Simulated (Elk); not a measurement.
# Band-structure calculation of BaS (part 2 of 2)

The same run, continued: BaS (Fm-3m, 2 atoms in the cell); DFT, PBEsol, all-electron APW+lo, speed of light scaled, Dirac cores, scalar-relativistic bands with second-variational spin-orbit coupling (Elk 11.2.3 (patched build)); R·Gmax 7.5, 9×9×9 k-mesh. The structure derives from an entry of the Crystallography Open Database. It belongs to a series of runs on one base structure; here: speed of light scaled by 3.

Geometry of the input (Å; fractional positions):
```
0.0000  3.1938  3.1938
3.1938  0.0000  3.1938
3.1938  3.1938  0.0000
Ba 0.0000  0.0000  0.0000
S  0.5000  0.5000  0.5000
```

INFO.OUT, continued
```
Energies :
 Fermi                       :     0.12210283973085E-01
 sum of occupied eigenvalues :     -5070.2547319984
 electron kinetic            :      8353.2459723349
 core electron kinetic       :      8075.6664195129
 Coulomb                     :     -16448.851338473
 Coulomb potential           :     -13136.766757162
 nuclear-nuclear             :     -725.09304963528
 electron-nuclear            :     -18322.498056737
 Hartree                     :      2598.7397678990
 Madelung                    :     -9880.4679598920
 xc potential                :     -286.73394717096
 xc effective B-field        :    -0.30865788338493E-10
 external B-field            :      0.0000000000000
 exchange                    :     -210.04495510552
 correlation                 :     -4.1794501983587
 electron entropic           :    -0.47088529953221E-11
 total energy                :     -8309.8297714421
 (external B-field energy excluded from total)

Charges :
 core                        :    46.00000000
 valence                     :    26.00000000
 interstitial                :    2.609157129
 muffin-tins (core leakage)
  species : 1 (Ba)
   atom 1                    :    54.01204545     (  0.1013133115E-06)
  species : 2 (S)
   atom 1                    :    15.37879743     (  0.1469048927E-04)
 total in muffin-tins        :    69.39084287
 total calculated charge     :    72.00016056
 total charge                :    72.00000000
 error                       :   0.1605562643E-03

Moments :
 interstitial                :   0.1159109950E-25 -0.4671108381E-26  0.7426884736E-25
 muffin-tins
  species : 1 (Ba)
   atom 1                    :   0.3452235110E-23  0.2599535774E-23  0.2204083923E-23
  species : 2 (S)
   atom 1                    :   0.1646368227E-23  0.3884231451E-23  0.2925375354E-23
 total in muffin-tins        :   0.5098603337E-23  0.6483767224E-23  0.5129459277E-23
 total moment                :   0.5110194437E-23  0.6479096116E-23  0.5203728124E-23

RMS change in Kohn-Sham potential (target) :    1.497977432     (  0.1000000000E-05)
Absolute change in total energy (target)   :    2.695277990     (  0.1000000000E-04)

[... loops left out ...]

┌──────────────────┐
│ Loop number : 16 │
└──────────────────┘

Energies :
 Fermi                       :     0.16199834178895
 sum of occupied eigenvalues :     -5061.3803155618
 electron kinetic            :      8355.8667371694
 core electron kinetic       :      8077.2785222223
 Coulomb                     :     -16448.435160503
 Coulomb potential           :     -13135.691429182
 nuclear-nuclear             :     -725.09304963528
 electron-nuclear            :     -18322.632449298
 Hartree                     :      2599.2903384299
 Madelung                    :     -9880.5894459124
 xc potential                :     -281.55562354912
 xc effective B-field        :    -0.32173700638276E-10
 external B-field            :      0.0000000000000
 exchange                    :     -209.97094364367
 correlation                 :     -4.1813476391208
 electron entropic           :    -0.26718583756369E-10
 total energy                :     -8306.7207146168
 (external B-field energy excluded from total)

Charges :
 core                        :    46.00000000
 valence                     :    26.00000000
 interstitial                :    2.761954815
 muffin-tins (core leakage)
  species : 1 (Ba)
   atom 1                    :    54.13265193     (  0.8855583644E-07)
  species : 2 (S)
   atom 1                    :    15.10539326     (  0.1482170640E-04)
 total in muffin-tins        :    69.23804518
 total calculated charge     :    72.00009959
 total charge                :    72.00000000
 error                       :   0.9959329554E-04

Moments :
 interstitial                :  -0.1569311188E-24  0.2580951571E-23  0.9489142101E-23
 muffin-tins
  species : 1 (Ba)
   atom 1                    :  -0.1142440051E-23 -0.8528985027E-23 -0.2840111254E-23
  species : 2 (S)
   atom 1                    :  -0.2615568706E-24  0.3267648825E-23  0.3602147766E-24
 total in muffin-tins        :  -0.1403996922E-23 -0.5261336203E-23 -0.2479896477E-23
 total moment                :  -0.1560928041E-23 -0.2680384632E-23  0.7009245623E-23

RMS change in Kohn-Sham potential (target) :   0.2014764622E-07 (  0.1000000000E-05)
Absolute change in total energy (target)   :   0.4975610864E-05 (  0.1000000000E-04)

Convergence targets achieved

┌──────────────────┐
│ Loop number : 17 │
└──────────────────┘

Energies :
 Fermi                       :     0.16199834880461
 sum of occupied eigenvalues :     -5061.3803153393
 electron kinetic            :      8355.8667372010
 core electron kinetic       :      8077.2785221052
 Coulomb                     :     -16448.435160374
 Coulomb potential           :     -13135.691428955
 nuclear-nuclear             :     -725.09304963528
 electron-nuclear            :     -18322.632449259
 Hartree                     :      2599.2903385202
 Madelung                    :     -9880.5894458969
 xc potential                :     -281.55562358531
 xc effective B-field        :    -0.32173701115899E-10
 external B-field            :      0.0000000000000
 exchange                    :     -209.97094364496
 correlation                 :     -4.1813476388755
 electron entropic           :    -0.26718557799538E-10
 total energy                :     -8306.7207144573
 (external B-field energy excluded from total)

Charges :
 core                        :    46.00000000
 valence                     :    26.00000000
 interstitial                :    2.761954812
 muffin-tins (core leakage)
  species : 1 (Ba)
   atom 1                    :    54.13265193     (  0.8855680989E-07)
  species : 2 (S)
   atom 1                    :    15.10539326     (  0.1482170536E-04)
 total in muffin-tins        :    69.23804519
 total calculated charge     :    72.00009959
 total charge                :    72.00000000
 error                       :   0.9959330937E-04

Moments :
 interstitial                :   0.1971559791E-23  0.2484389025E-24  0.6747528631E-23
 muffin-tins
  species : 1 (Ba)
   atom 1                    :   0.4014273555E-23 -0.3778328467E-23 -0.5159361356E-24
  species : 2 (S)
   atom 1                    :   0.7770766044E-24  0.3039022305E-24 -0.2148001818E-25
 total in muffin-tins        :   0.4791350159E-23 -0.3474426236E-23 -0.5374161538E-24
 total moment                :   0.6762909951E-23 -0.3225987334E-23  0.6210112477E-23

┌──────────────────────────────┐
│ Self-consistent loop stopped │
└──────────────────────────────┘

Wrote STATE.OUT
```

File EVALCORE.OUT
```
Species :    1 (Ba), atom :    1
 n =  1, l =  0, k =  1 :   -1312.301081
 n =  2, l =  0, k =  1 :   -202.0301240
 n =  2, l =  1, k =  1 :   -190.5978046
 n =  2, l =  1, k =  2 :   -189.1802334
 n =  3, l =  0, k =  1 :   -42.27323098
 n =  3, l =  1, k =  1 :   -37.39003911
 n =  3, l =  1, k =  2 :   -37.11813996
 n =  3, l =  2, k =  2 :   -28.07598316
 n =  3, l =  2, k =  3 :   -28.01184934
 n =  4, l =  0, k =  1 :   -7.902142670
 n =  4, l =  1, k =  1 :   -6.120919146
 n =  4, l =  1, k =  2 :   -6.064169658

Species :    2 (S), atom :    1
 n =  1, l =  0, k =  1 :   -87.54625929
 n =  2, l =  0, k =  1 :   -7.284449666
 n =  2, l =  1, k =  1 :   -5.309980834
 n =  2, l =  1, k =  2 :   -5.304871472
```

File EFG.OUT
```
(electric field gradient tensor is in Cartesian coordinates)


Species :    1 (Ba), atom :    1

 EFG tensor :
 -0.3894700476E-16  0.4492766786E-16 -0.4617425284E-16
  0.4492766786E-16 -0.3221150108E-16  0.6044655645E-17
 -0.4617425284E-16  0.6044655645E-17  0.7115850584E-16
 trace :  -0.1306550874E-29
 eigenvalues :
 -0.8999932101E-16  0.1168416424E-17  0.8883090459E-16


Species :    2 (S), atom :    1

 EFG tensor :
 -0.6530330065E-16  0.2932577893E-16  0.2962967096E-16
  0.2932577893E-16 -0.9758132462E-16  0.2722310992E-16
  0.2962967096E-16  0.2722310992E-16  0.1628846253E-15
 trace :  -0.3204747427E-30
 eigenvalues :
 -0.1151896432E-15 -0.5503974045E-16  0.1702293837E-15
```

File LINENGY.OUT
```
Species : 1 (Ba), atom : 1
 APW functions :
  l = 0, energy derivative = 0 :   0.1500000000
  l = 1, energy derivative = 0 :   0.1500000000
  l = 2, energy derivative = 0 :   0.1500000000
  l = 3, energy derivative = 0 :   0.1500000000
  l = 4, energy derivative = 0 :   0.1500000000
  l = 5, energy derivative = 0 :   0.1500000000
  l = 6, energy derivative = 0 :   0.1500000000
  l = 7, energy derivative = 0 :   0.1500000000
  l = 8, energy derivative = 0 :   0.1500000000
 local-orbital functions :
  l.o. = 1, l = 0, energy derivative = 0 :   0.1500000000
  l.o. = 1, l = 0, energy derivative = 1 :   0.1500000000
  l.o. = 2, l = 1, energy derivative = 0 :   0.1500000000
  l.o. = 2, l = 1, energy derivative = 1 :   0.1500000000
  l.o. = 3, l = 2, energy derivative = 0 :   0.1500000000
  l.o. = 3, l = 2, energy derivative = 1 :   0.1500000000
  l.o. = 4, l = 2, energy derivative = 0 :   0.1500000000
  l.o. = 4, l = 2, energy derivative = 0 :   -2.979551438
  l.o. = 5, l = 0, energy derivative = 0 :   0.1500000000
  l.o. = 5, l = 0, energy derivative = 0 :  -0.7293698994
  l.o. = 6, l = 1, energy derivative = 0 :   0.1500000000
  l.o. = 6, l = 1, energy derivative = 0 :  -0.2468387227
  l.o. = 7, l = 3, energy derivative = 0 :   0.5000000000
  l.o. = 7, l = 3, energy derivative = 1 :   0.5000000000
  l.o. = 8, l = 3, energy derivative = 0 :   0.5000000000
  l.o. = 8, l = 3, energy derivative = 1 :   0.5000000000
  l.o. = 8, l = 3, energy derivative = 2 :   0.5000000000

Species : 2 (S), atom : 1
 APW functions :
  l = 0, energy derivative = 0 :   0.1500000000
  l = 1, energy derivative = 0 :   0.1500000000
  l = 2, energy derivative = 0 :   0.1500000000
  l = 3, energy derivative = 0 :   0.1500000000
  l = 4, energy derivative = 0 :   0.1500000000
  l = 5, energy derivative = 0 :   0.1500000000
  l = 6, energy derivative = 0 :   0.1500000000
  l = 7, energy derivative = 0 :   0.1500000000
  l = 8, energy derivative = 0 :   0.1500000000
 local-orbital functions :
  l.o. = 1, l = 0, energy derivative = 0 :   0.1500000000
  l.o. = 1, l = 0, energy derivative = 1 :   0.1500000000
  l.o. = 2, l = 1, energy derivative = 0 :   0.1500000000
  l.o. = 2, l = 1, energy derivative = 1 :   0.1500000000
  l.o. = 3, l = 0, energy derivative = 0 :   0.1500000000
  l.o. = 3, l = 0, energy derivative = 0 :  -0.1352107449
  l.o. = 4, l = 2, energy derivative = 0 :   0.3000000000
  l.o. = 4, l = 2, energy derivative = 1 :   0.3000000000
  l.o. = 5, l = 2, energy derivative = 0 :   0.3000000000
  l.o. = 5, l = 2, energy derivative = 1 :   0.3000000000
  l.o. = 5, l = 2, energy derivative = 2 :   0.3000000000
```

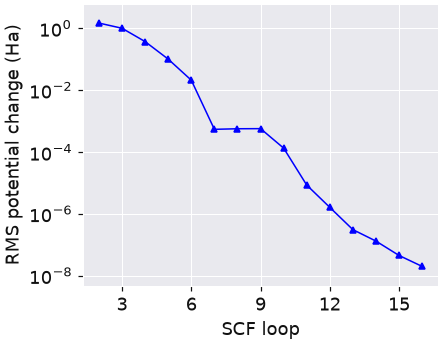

**Figure 1.** Convergence of the self-consistent field: RMS potential change against the SCF loop. The residual falls almost steadily, with no more than small rises.

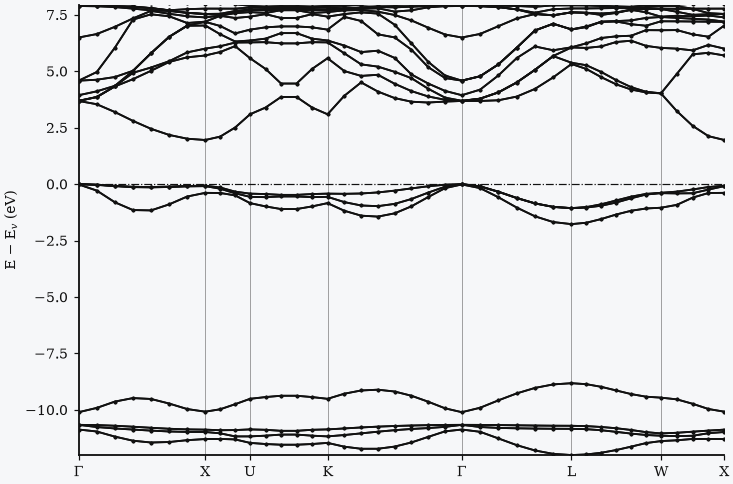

**Figure 2.** Band structure along Γ–X–U–K–Γ–L–W–X, with energies from the valence-band top. There is a gap of 1.95 eV on this path, indirect, from Γ to X.

Key numbers

- outcome: converged
- space group (tolerance 0.01 Å): Fm-3m (225)
- total energy: −8306.720714 hartree
- Fermi energy: 0.161998 hartree
- electronic character: gap of 1.95 eV
- wall time: 54 s
- peak memory: 0.1 GiB

Remarks

The program warns: spin-orbit splittings by the second variation are low, by 9 per cent in xenon's p shell and 22 in radon's: local-orbitals by j (lorbdm 7 and 8, zora) mend levels alone.

Hardware used: one thread of Arm Neoverse V2. The host was shared with other jobs.
